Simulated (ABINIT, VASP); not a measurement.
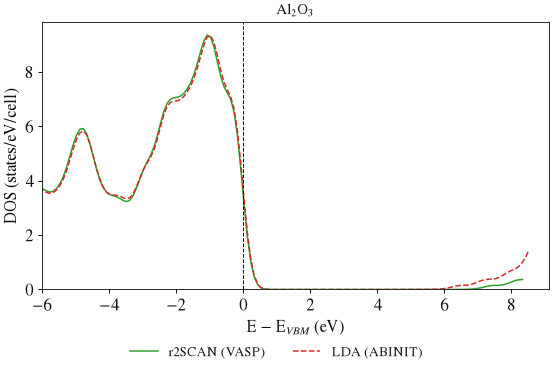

Total densities of states of Al2O3, space group R-3, 10 atoms in the primitive cell (a = 4.798 Å, c = 13.388 Å (hexagonal axes)), by two methods on the same cell. The DOS curves are built from the levels of the k mesh with Gaussians 0.55 eV wide, which also blur the band edges; ripples of that width can come from the mesh. Each is counted from its own valence-band top.

**How do the methods compare?**

r2SCAN (VASP) gives a gap of 6.94 eV and LDA (ABINIT) gives a gap of 5.97 eV.

Settings. r2SCAN (VASP): VASP PAW PBE potentials, release 64 (Al, O), no spin polarisation, no spin-orbit coupling, 7×7×7 k mesh, 520 eV cutoff, Fermi-Dirac smearing of 0.05 eV (VASP 6.6.1). LDA (ABINIT): JTH PAW LDA v2.0, no spin polarisation, no spin-orbit coupling, 7×7×7 k mesh, 626 eV cutoff, Fermi-Dirac smearing of 0.05 eV (ABINIT 10.8.3 (patched build)).

Gaps are the smallest over all k points computed. The two runs differ in program as well. The cell is at −4 GPa in LDA (ABINIT) and 0 GPa in r2SCAN (VASP). LDA, GGA and most meta-GGA functionals understate gaps. The usual form of Al2O3 is corundum. r2SCAN (VASP): the PAW data sets were made with another functional.

Wall times: LDA band structure in ABINIT, 2.9 min on one thread of AMD EPYC 9R45 (Zen 5). Each time covers all that its run computed. The hosts were shared with other jobs.
